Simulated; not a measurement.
The coordinates of a crystal:

```cif
data_structure
_symmetry_space_group_name_H-M 'P 1'
_symmetry_Int_Tables_number 1
_cell_length_a 3.1889
_cell_length_b 3.1889
_cell_length_c 3.2540
_cell_angle_alpha 90.000
_cell_angle_beta 90.000
_cell_angle_gamma 90.000
_cell_volume 33.09
loop_
_atom_site_label
_atom_site_type_symbol
_atom_site_fract_x
_atom_site_fract_y
_atom_site_fract_z
_atom_site_occupancy
Ti1 Ti 0.50000 0.50000 0.50000 1
Au1 Au 0.00000 0.00000 0.00000 1
```

Work out the structure from the coordinates.

Answer. Chemical formula TiAu. Strictly the space group is P4/mmm (No. 123, within 0.01 Å). It is a distorted form of a primitive cubic structure, space group Pm-3m (No. 221) within 0.25 Å: caesium chloride (CsCl, B2) type. The cell has 2 atoms, namely 1 Ti, 1 Au. Each Ti atom is coordinated by eight Au in a cubic arrangement at 2.78 Å. The neighbours of Au are eight Ti in a cubic arrangement at 2.78 Å. Some metal-metal contacts may not be counted. The bonds build a three-dimensional framework.

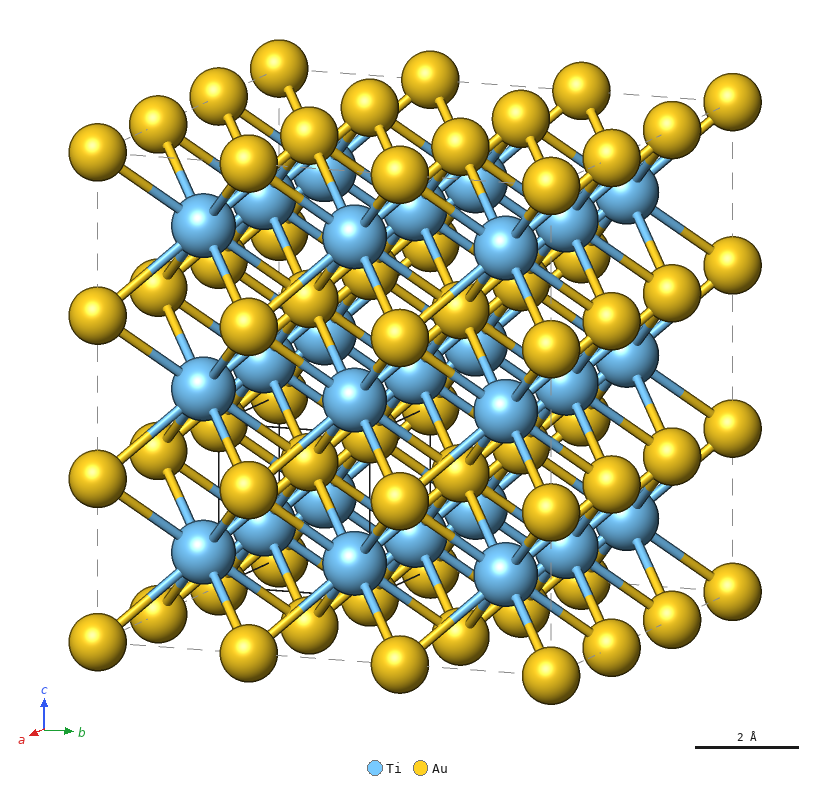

The image is a ball-and-stick drawing of a crystal, viewed slightly off an axis. The solid frame is a single unit cell within a 3×3×3 block. Colours: titanium blue, gold yellow.

The cell started as a structure as deposited in the Crystallography Open Database. The cell was then strained or its atoms displaced on purpose. An electronic-structure calculation with the program was run on it.

Cost: the run behind this (2 atoms in its input) took 3.8 s of wall time on one thread of Intel Xeon 6975P-C (Granite Rapids), with a peak memory of 0.49 GiB. Command: `dft run input.yaml --threads 1 --pin off --max-ram 3072MiB --backend cpu --events-out ev --progress --plain --runs-dir out`. The host was shared, so the time is rough. The program was a development build.
